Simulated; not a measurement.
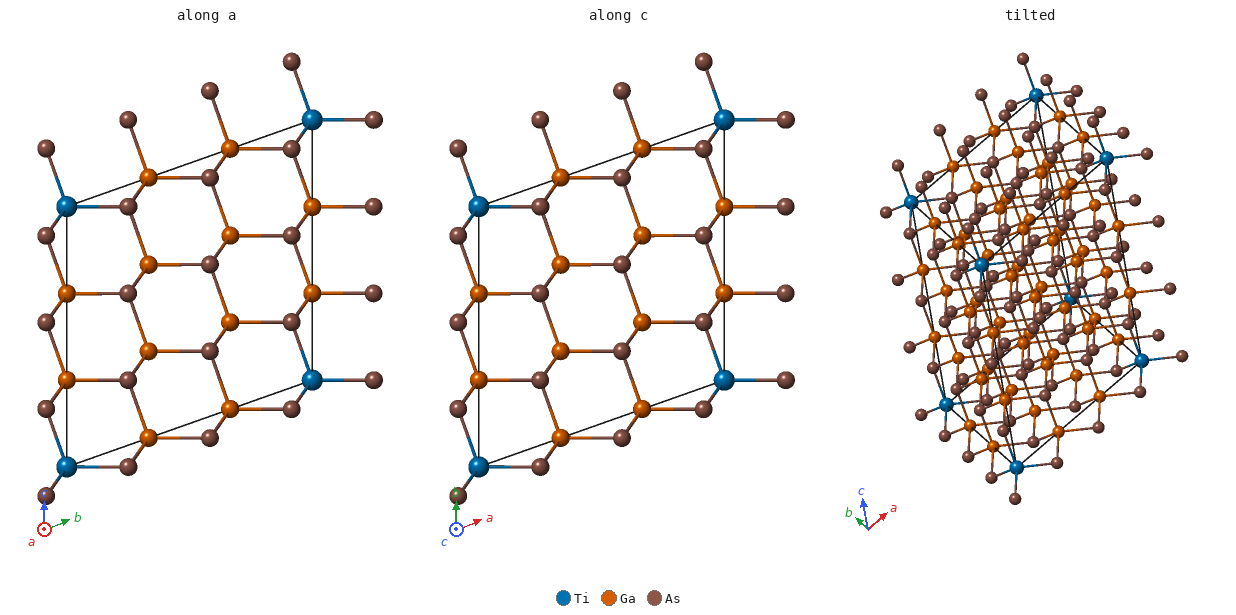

Crystal structure, ball-and-stick style, seen along the a axis, along the c axis and slightly off an axis. The lines enclose the simulation cell; boundary atoms appear with their images. Some atoms of the next cells are drawn as well.

Bonding distances used: As–Ga up to 3.05 Å, As–Ti up to 3.08 Å (cut-off distances).

The composition is TiGa$_{26}$As$_{27}$.

Question: Describe the environment of the Ti atoms.

Answer: Each Ti has four As in a tetrahedral arrangement.

Question: Describe the environment of the Ga atoms.

Answer: Four As in a tetrahedral arrangement.

Question: What extended units do the bonds make?

Answer: The bonds build a three-dimensional framework.

It goes back to a structure listed in the Materials Project, repeated into a supercell with a point defect put in. The atoms were relaxed in a fixed cell with DFT LDA, scalar-relativistic, plane waves, PAW.

The LDA relaxation behind this (54 atoms in its input) took 8.3 min on 8 threads of Intel Xeon 6975P-C (Granite Rapids), with a peak memory of 15 GiB. The host was shared, and the program was a development build.
